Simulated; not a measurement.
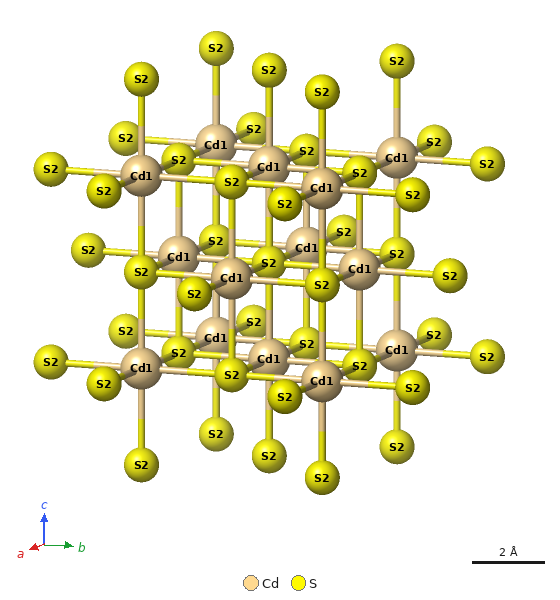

Reference structure: a symmetric starting cell of CdS. A ball-and-stick model of the conventional cell (4 times the calculation's cell), seen slightly off an axis. Lengths and directions refer to the drawn axes.

Computed with an electronic-structure code, DFT PBEsol, scalar-relativistic, plane waves, PAW. Settings: plane-wave cutoff 420 eV; k-point mesh 12 × 12 × 12; occupations gaussian; smearing width 0.05 eV; no spin polarisation.

Now this is done to it. The cell is strained by +6.0 % along b and −3.0 % across it (volume −0.3 %) and atoms are displaced by 0.16 Å relative to the cell: Cd1 0.16 Å along −b, S2 0.16 Å along +b. No relaxation follows. The starting cell wasn't computed here and needn't be at equilibrium, so the pressure needn't be due to the change alone.

Q: What does the calculation give for the changed structure?

A: Among the bonded contacts that change: Cd–S 2.753 → 2.600 to 3.236 Å. The space group (tolerance 0.01 Å) goes from Fm-3m (No. 225) to I4mm (No. 107). The pressure is −1.9 GPa (not all of it need come from the change, since the unchanged cell can be under pressure at this level too). The principal stresses (compression positive) are −1.8 GPa along b and −2.0 GPa across it. The largest forces, 0.012 eV/Å, act on Cd1 and S2.

The changed structure in the same view:

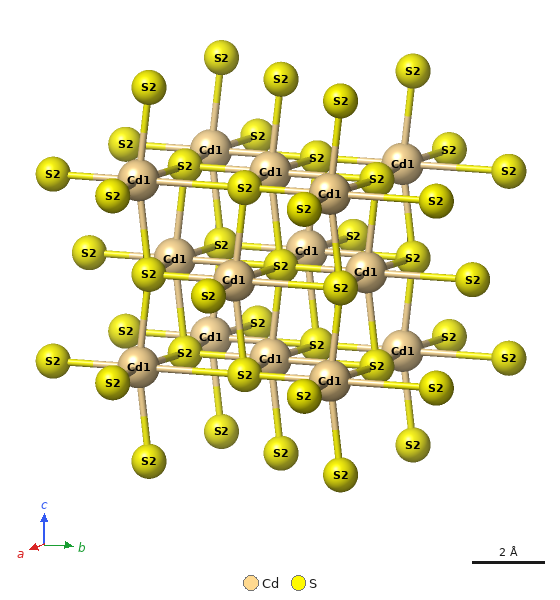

Time and hardware: the PBEsol single point behind this (2 atoms in its input) took 16 s (wall time) on one thread (processor not recorded). The command was `dft run input.yaml --threads 1 --pin off --max-ram 1331MiB --backend cpu --events-out ev --progress --plain --runs-dir out`. The program was a development build.
